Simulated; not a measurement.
The coordinates of a crystal:

```yaml
crystal:
  lattice:
    - [3.30623, 0.00000, 0.00000]
    - [0.00000, 3.30623, 0.00000]
    - [0.00000, 0.00000, 3.30623]
  atoms:
    - { symbol: Ti, position: [0.00000, 0.00000, 0.00000] }
    - { symbol: Al, position: [0.50000, 0.50000, 0.50000] }
```

Say what kind of structure these coordinates give.

Answer. The structure is one of TiAl. Space group: Pm-3m (No. 221). Lattice: primitive cubic. In terms of structure types, this is caesium chloride (CsCl, B2) type. With Z = 1, the cell contains 1 Ti, 1 Al. Each Ti has eight Al in a cubic arrangement at 2.86 Å. Around each Al lie eight Ti in a cubic arrangement at 2.86 Å. Some metal-metal contacts may not be counted. The bonds build a three-dimensional framework.

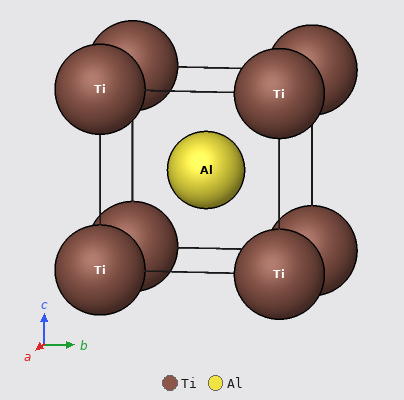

We look at a spheres-only model of the crystal slightly off an axis. One conventional unit cell is framed, with atoms on its boundary repeated.

The model was built from a structure listed in the Materials Project. The cell was then strained or its atoms displaced on purpose. It went into a calculation with the program.

At this level of theory the cell isn't at rest (stretched, at -15 GPa), so its distances can differ from those at equilibrium, the more so the softer the solid.

Run time: the LDA single point behind this (2 atoms in its input) needed 6.6 s (wall time) on one thread of Intel Xeon Platinum 8259CL (Skylake/Cascade Lake), with a peak memory of 0.38 GiB. The command was `dft run input.yaml --threads 1 --pin off --max-ram 2560MiB --backend cpu --events-out ev --progress --plain --runs-dir out`. The host was shared with other jobs. The program was a development build.
